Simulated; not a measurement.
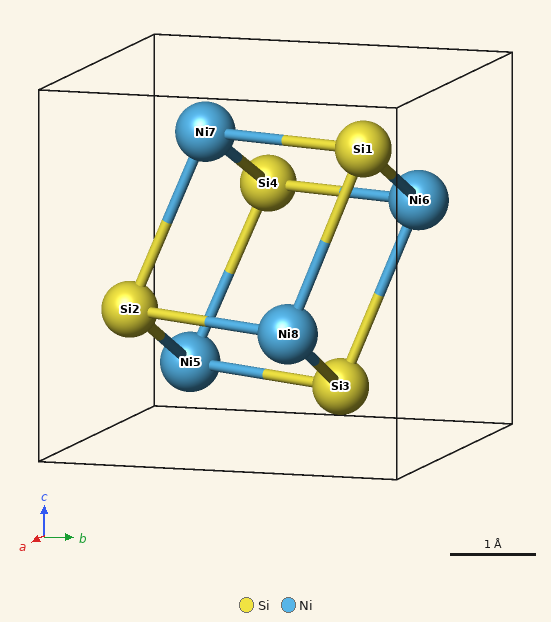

Fig. 1: The structure (ball-and-stick view of the cell of the calculation, seen slightly off an axis; atoms are numbered from 1 in the order of the input). An atom can appear more than once, as a periodic image.

# NiSi: a changed input and its effect

System: NiSi (P2₁3, 8 atoms in the cell).
Method of the first run: DFT r2SCAN, scalar-relativistic, plane waves, PAW, no spin polarisation.

The structure derives from an entry of the Crystallography Open Database. Text and figures count atoms from 1; the logs count them from 0 in places.

## Input file, the first run
```yaml
crystal:
  lattice:
    - [4.4648149096, 0.0, 0.0]
    - [0.0, 4.4648149096, 0.0]
    - [0.0, 0.0, 4.4648149096]
  atoms:
    - { symbol: Si, position: [0.8624383906, 0.8624383906, 0.8624383906] }
    - { symbol: Si, position: [0.6375616094, 0.1375616094, 0.3624383906] }
    - { symbol: Si, position: [0.3624383906, 0.6375616094, 0.1375616094] }
    - { symbol: Si, position: [0.1375616094, 0.3624383906, 0.6375616094] }
    - { symbol: Ni, position: [0.1479638171, 0.1479638171, 0.1479638171] }
    - { symbol: Ni, position: [0.3520361829, 0.8520361829, 0.6479638171] }
    - { symbol: Ni, position: [0.6479638171, 0.3520361829, 0.8520361829] }
    - { symbol: Ni, position: [0.8520361829, 0.6479638171, 0.3520361829] }
basis:
  ecutwfc: 500
kpoints:
  mp_grid: { grid: [10, 10, 10] }
hamiltonian:
  xc: r2scan
scf:
  occupations: { method: gaussian, width: 0.15 }
output:
  forces: true
  stress: true
  eigenvalues: true
```

Command:
```bash
dft run input.yaml --threads 2 --pin off --max-ram 5120MiB --backend cpu --events-out ev --progress --plain --runs-dir out
```

Hardware: 2 threads of AMD EPYC (Zen 5), 32 GiB of memory available, shared host.

## Output, shortened to warnings, some set-up lines, iterations and results (the first run)
```
Basis set: ecut = 500 eV, 2301 PW (Γ), exchange–correlation on 144×144×144 points (64 copies of the dense FFT grid, shifted against one another)
Symmetry: 12 space group operations
k-points: 76 of 1000 (time reversal used)
Initial density: superposition of atomic densities (neutral atoms: chi_scale 0, normalization atom), corrected by the library's trained network
[...]
SCF iter   1: F=—  HF=-25939.800484 eV  |F-HF|=—  |Δ(HF+E_count)|=         —  Δρ=2.86e-2  dr2=5.95e-1  dr2_τ=2.49e-1  ethr=1.77e-3  ⟨swp⟩=7.3  Hψ=16138  notcnv=0
SCF iter   2: F=—  HF=-25940.081753 eV  |F-HF|=—  |Δ(HF+E_count)|=   2.81e-1  Δρ=1.92e-2  dr2=1.63e-1  dr2_τ=3.25e-3  ethr=6.76e-4  ⟨swp⟩=2.2  Hψ=7263  notcnv=0  defer=165
SCF iter   3: F=—  HF=-25940.045462 eV  |F-HF|=—  |Δ(HF+E_count)|=   3.63e-2  Δρ=8.05e-3  dr2=5.15e-2  dr2_τ=1.03e-4  ethr=1.85e-4  ⟨swp⟩=2.5  Hψ=7648  notcnv=0  defer=165
SCF iter   4: F=—  HF=-25940.038086 eV  |F-HF|=—  |Δ(HF+E_count)|=   7.38e-3  Δρ=2.20e-3  dr2=2.69e-3  dr2_τ=4.56e-5  ethr=5.85e-5  ⟨swp⟩=2.1  Hψ=5563  notcnv=0  defer=165
SCF iter   5: F=—  HF=-25940.038017 eV  |F-HF|=—  |Δ(HF+E_count)|=   6.99e-5  Δρ=8.84e-4  dr2=4.72e-4  dr2_τ=1.23e-5  ethr=3.06e-6  ⟨swp⟩=2.0  Hψ=6318  notcnv=0  defer=163
SCF iter   6: F=—  HF=-25940.037960 eV  |F-HF|=—  |Δ(HF+E_count)|=   5.61e-5  Δρ=6.57e-4  dr2=1.94e-4  dr2_τ=1.01e-6  ethr=5.36e-7  ⟨swp⟩=2.0  Hψ=6043  notcnv=0  defer=163
SCF iter   7: F=—  HF=-25940.037971 eV  |F-HF|=—  |Δ(HF+E_count)|=   1.10e-5  Δρ=2.05e-4  dr2=1.81e-5  dr2_τ=1.74e-7  ethr=2.20e-7  ⟨swp⟩=1.4  Hψ=4911  notcnv=0  defer=163
SCF iter   8: F=—  HF=-25940.037969 eV  |F-HF|=—  |Δ(HF+E_count)|=   2.59e-6  Δρ=5.86e-5  dr2=2.00e-6  dr2_τ=1.27e-8  ethr=2.06e-8  ⟨swp⟩=2.5  Hψ=6797  notcnv=0  defer=163
SCF iter   9: F=—  HF=-25940.037969 eV  |F-HF|=—  |Δ(HF+E_count)|=   3.09e-8  Δρ=2.29e-5  dr2=2.63e-7  dr2_τ=1.74e-9  ethr=2.28e-9  ⟨swp⟩=2.4  Hψ=6130  notcnv=0  defer=163
SCF iter  10: F=-25940.037969 eV  HF=-25940.037969 eV  |F-HF|=3.29e-9  |Δ(HF+E_count)|=   9.63e-9  Δρ=2.98e-6  dr2=5.92e-9  dr2_τ=2.14e-11  ethr=1.14e-10  ⟨swp⟩=10.6  …
SCF 1 converged in 10 iterations: F = -25940.037969 eV  dr2 = 5.92e-9
SCF converged after 10 iterations
Free energy (F): -25940.037969 eV
Harris-Foulkes:  -25940.037969 eV  (|F-HF|=3.29e-9)
Internal energy: -25940.009540 eV  (E = F + TS)
E sigma→0 (E₀):  -25940.023754 eV
Entropy (-TS):   -0.028429 eV (-3.554 meV/atom)
Fermi energy:    16.958210 eV
--- Per-component energies (eV) ---
  E_band       = -1248.434451
  E_kinetic    = 1320.058936
  E_local      = -17224.176882  (includes V_loc(G=0)·N_el)
  E_nonlocal   = 2664.846321
  E_hartree    = 7452.132266
  E_xc         = -531.740874
  E_vxc        = -685.339614  (∫ρ·V_xc dr)
  E_paw        = -8665.334629  (= ΣΔE_a)
  E_vpaw       = -2272.885999  (= ΣTr[D̂ρ^β])
  E_aug_tail   = 0.000892  (compensation charges beyond the density's cutoff)
  E_vtau       = 44.810271  (kinetic-family band-sum trace: ∫τ·v_τ [+ j·A + Jᵃ·Aᵃ] dr)
  E_ewald      = -10954.289564
  E_core_change = -1.506006  (= ΣΔE_core)
  E_smearing   = -0.028429  (= −TS)
  E_closure    = -0.000000  (closes the sum)
  Σ components = -25940.037969   (vs F -25940.037969, Δ=0.00e0)
--- Forces (eV/Å), atoms counted from 1 ---
  atom   1  Si    -0.83116253    -0.83116253    -0.83116253
  atom   2  Si     0.83116253     0.83116253    -0.83116253
  atom   3  Si    -0.83116253     0.83116253     0.83116253
  atom   4  Si     0.83116253    -0.83116253     0.83116253
  atom   5  Ni     0.21980464     0.21980464     0.21980464
  atom   6  Ni    -0.21980464    -0.21980464     0.21980464
  atom   7  Ni     0.21980464    -0.21980464    -0.21980464
  atom   8  Ni    -0.21980464     0.21980464    -0.21980464
  max |Σ_I F_I| component: 3.33e-16 eV/Å
--- Stress (GPa, compression-positive) ---
        1.503255       0.000000      -0.000000
        0.000000       1.503255       0.000000
       -0.000000       0.000000       1.503255
  P = ⅓ Tr σ = 1.5033 GPa (15.033 kbar)
```

For the second run the input was changed thus:
```diff
-    - { symbol: Si, position: [0.8624383906, 0.8624383906, 0.8624383906] }
-    - { symbol: Si, position: [0.6375616094, 0.1375616094, 0.3624383906] }
-    - { symbol: Si, position: [0.3624383906, 0.6375616094, 0.1375616094] }
-    - { symbol: Si, position: [0.1375616094, 0.3624383906, 0.6375616094] }
-    - { symbol: Ni, position: [0.1479638171, 0.1479638171, 0.1479638171] }
-    - { symbol: Ni, position: [0.3520361829, 0.8520361829, 0.6479638171] }
-    - { symbol: Ni, position: [0.6479638171, 0.3520361829, 0.8520361829] }
-    - { symbol: Ni, position: [0.8520361829, 0.6479638171, 0.3520361829] }
+    - { symbol: Si, position: [0.8352830529, 0.8352830529, 0.8352830529] }
+    - { symbol: Si, position: [0.6647169471, 0.1647169471, 0.3352830529] }
+    - { symbol: Si, position: [0.3352830529, 0.6647169471, 0.1647169471] }
+    - { symbol: Si, position: [0.1647169471, 0.3352830529, 0.6647169471] }
+    - { symbol: Ni, position: [0.1492962256, 0.1492962256, 0.1492962256] }
+    - { symbol: Ni, position: [0.3507037744, 0.8507037744, 0.6492962256] }
+    - { symbol: Ni, position: [0.6492962256, 0.3507037744, 0.8507037744] }
+    - { symbol: Ni, position: [0.8507037744, 0.6492962256, 0.3507037744] }
```

How does the second run compare with the first run?

With the same functional and potentials, the second run lies 19.6 meV per atom lower. The pressure goes from 1.50 to 1.34 GPa. The largest force goes from 1.440 to 1.030 eV/Å. The number of SCF iterations is the same.

## Output, shortened to warnings, some set-up lines, iterations and results (the second run)
```
Basis set: ecut = 500 eV, 2301 PW (Γ), exchange–correlation on 144×144×144 points (64 copies of the dense FFT grid, shifted against one another)
Symmetry: 12 space group operations
k-points: 76 of 1000 (time reversal used)
Initial density: superposition of atomic densities (neutral atoms: chi_scale 0, normalization atom), corrected by the library's trained network
[...]
SCF iter   1: F=—  HF=-25939.955344 eV  |F-HF|=—  |Δ(HF+E_count)|=         —  Δρ=2.94e-2  dr2=6.14e-1  dr2_τ=2.45e-1  ethr=1.77e-3  ⟨swp⟩=7.3  Hψ=16005  notcnv=0
SCF iter   2: F=—  HF=-25940.240787 eV  |F-HF|=—  |Δ(HF+E_count)|=   2.85e-1  Δρ=1.99e-2  dr2=1.74e-1  dr2_τ=3.41e-3  ethr=6.98e-4  ⟨swp⟩=2.2  Hψ=7271  notcnv=0  defer=173
SCF iter   3: F=—  HF=-25940.202562 eV  |F-HF|=—  |Δ(HF+E_count)|=   3.82e-2  Δρ=8.29e-3  dr2=5.29e-2  dr2_τ=1.33e-4  ethr=1.97e-4  ⟨swp⟩=2.6  Hψ=7547  notcnv=0  defer=173
SCF iter   4: F=—  HF=-25940.195219 eV  |F-HF|=—  |Δ(HF+E_count)|=   7.34e-3  Δρ=2.20e-3  dr2=2.71e-3  dr2_τ=4.61e-5  ethr=6.02e-5  ⟨swp⟩=2.0  Hψ=5588  notcnv=0  defer=172
SCF iter   5: F=—  HF=-25940.195123 eV  |F-HF|=—  |Δ(HF+E_count)|=   9.56e-5  Δρ=8.51e-4  dr2=4.32e-4  dr2_τ=1.24e-5  ethr=3.08e-6  ⟨swp⟩=2.0  Hψ=6319  notcnv=0  defer=172
SCF iter   6: F=—  HF=-25940.195087 eV  |F-HF|=—  |Δ(HF+E_count)|=   3.61e-5  Δρ=6.35e-4  dr2=1.76e-4  dr2_τ=1.02e-6  ethr=4.91e-7  ⟨swp⟩=2.0  Hψ=6041  notcnv=0  defer=172
SCF iter   7: F=—  HF=-25940.195106 eV  |F-HF|=—  |Δ(HF+E_count)|=   1.87e-5  Δρ=1.77e-4  dr2=1.30e-5  dr2_τ=1.26e-7  ethr=2.00e-7  ⟨swp⟩=2.0  Hψ=6413  notcnv=0  defer=172
SCF iter   8: F=—  HF=-25940.195079 eV  |F-HF|=—  |Δ(HF+E_count)|=   2.65e-5  Δρ=4.36e-5  dr2=1.15e-6  dr2_τ=9.40e-9  ethr=1.47e-8  ⟨swp⟩=2.4  Hψ=6662  notcnv=0  defer=172
SCF iter   9: F=—  HF=-25940.195080 eV  |F-HF|=—  |Δ(HF+E_count)|=   3.46e-8  Δρ=1.69e-5  dr2=1.42e-7  dr2_τ=8.62e-10  ethr=1.31e-9  ⟨swp⟩=2.3  Hψ=6157  notcnv=0  defer=172
SCF iter  10: F=-25940.195080 eV  HF=-25940.195080 eV  |F-HF|=2.62e-9  |Δ(HF+E_count)|=   7.00e-9  Δρ=2.62e-6  dr2=4.71e-9  dr2_τ=1.85e-11  ethr=1.14e-10  ⟨swp⟩=10.6  …
SCF 1 converged in 10 iterations: F = -25940.195080 eV  dr2 = 4.71e-9
SCF converged after 10 iterations
Free energy (F): -25940.195080 eV
Harris-Foulkes:  -25940.195080 eV  (|F-HF|=2.62e-9)
Internal energy: -25940.168264 eV  (E = F + TS)
E sigma→0 (E₀):  -25940.181672 eV
Entropy (-TS):   -0.026816 eV (-3.352 meV/atom)
Fermi energy:    16.955810 eV
--- Per-component energies (eV) ---
  E_band       = -1250.240739
  E_kinetic    = 1319.132921
  E_local      = -17229.687824  (includes V_loc(G=0)·N_el)
  E_nonlocal   = 2663.793368
  E_hartree    = 7453.977802
  E_xc         = -531.749522
  E_vxc        = -685.423620  (∫ρ·V_xc dr)
  E_paw        = -8664.190113  (= ΣΔE_a)
  E_vpaw       = -2270.870962  (= ΣTr[D̂ρ^β])
  E_aug_tail   = 0.000957  (compensation charges beyond the density's cutoff)
  E_vtau       = 44.870339  (kinetic-family band-sum trace: ∫τ·v_τ [+ j·A + Jᵃ·Aᵃ] dr)
  E_ewald      = -10949.939847
  E_core_change = -1.506006  (= ΣΔE_core)
  E_smearing   = -0.026816  (= −TS)
  E_closure    = 0.000000  (closes the sum)
  Σ components = -25940.195080   (vs F -25940.195080, Δ=0.00e0)
--- Forces (eV/Å), atoms counted from 1 ---
  atom   1  Si     0.59446586     0.59446586     0.59446586
  atom   2  Si    -0.59446586    -0.59446586     0.59446586
  atom   3  Si     0.59446586    -0.59446586    -0.59446586
  atom   4  Si    -0.59446586     0.59446586    -0.59446586
  atom   5  Ni     0.00163608     0.00163608     0.00163608
  atom   6  Ni    -0.00163608    -0.00163608     0.00163608
  atom   7  Ni     0.00163608    -0.00163608    -0.00163608
  atom   8  Ni    -0.00163608     0.00163608    -0.00163608
  max |Σ_I F_I| component: 2.00e-16 eV/Å
--- Stress (GPa, compression-positive) ---
        1.343738       0.000000      -0.000000
        0.000000       1.343738       0.000000
       -0.000000      -0.000000       1.343738
  P = ⅓ Tr σ = 1.3437 GPa (13.437 kbar)
```

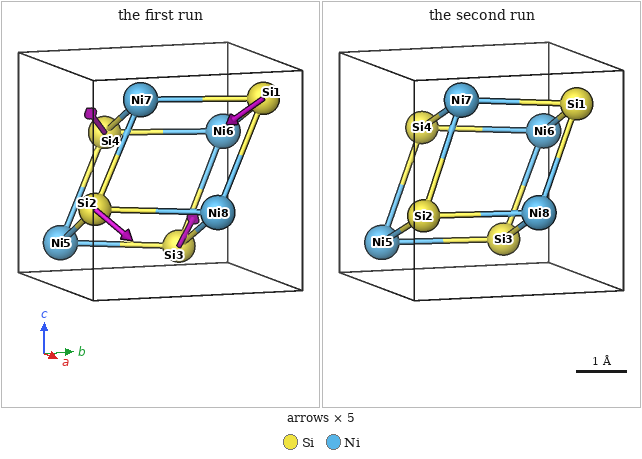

Fig. 2: The two input geometries at one scale (ball-and-stick view of the cell of the calculation, seen slightly off an axis). The pink arrows on the first give the shifts of the atoms relative to the cell, with their mean removed, magnified 5 times. The largest moves, 0.21 Å, are those of Si1, Si2, Si3 and Si4. By element the largest moves are Si 0.21 Å, Ni 0.01 Å. (The mean shift of all atoms is removed.) The lattice vectors keep their values. Among the contacts that change: Si1–Ni5 2.208 → 2.428 Å, Si1–Ni6 2.472 → 2.318 Å.

## The two runs side by side

| quantity | the first run | the second run |
| --- | --- | --- |
| outcome | converged | converged |
| free energy per atom (eV) | −3242.5047 | −3242.5244 |
| energy per atom, smearing taken to zero (eV) | −3242.5030 | −3242.5227 |
| gap on the mesh (eV) | 0.00 | 0.00 |
| pressure (GPa) | 1.50 | 1.34 |
| largest force (eV/Å) | 1.440 | 1.030 |
| SCF iterations | 10 | 10 |
| irreducible k-points | 76 | 76 |
| plane waves at Γ | 2301 | 2301 |
| wall time (shared host) | 18 s | 18 s |

For both runs: The run has no spin polarisation, so a magnetic state may lie lower.
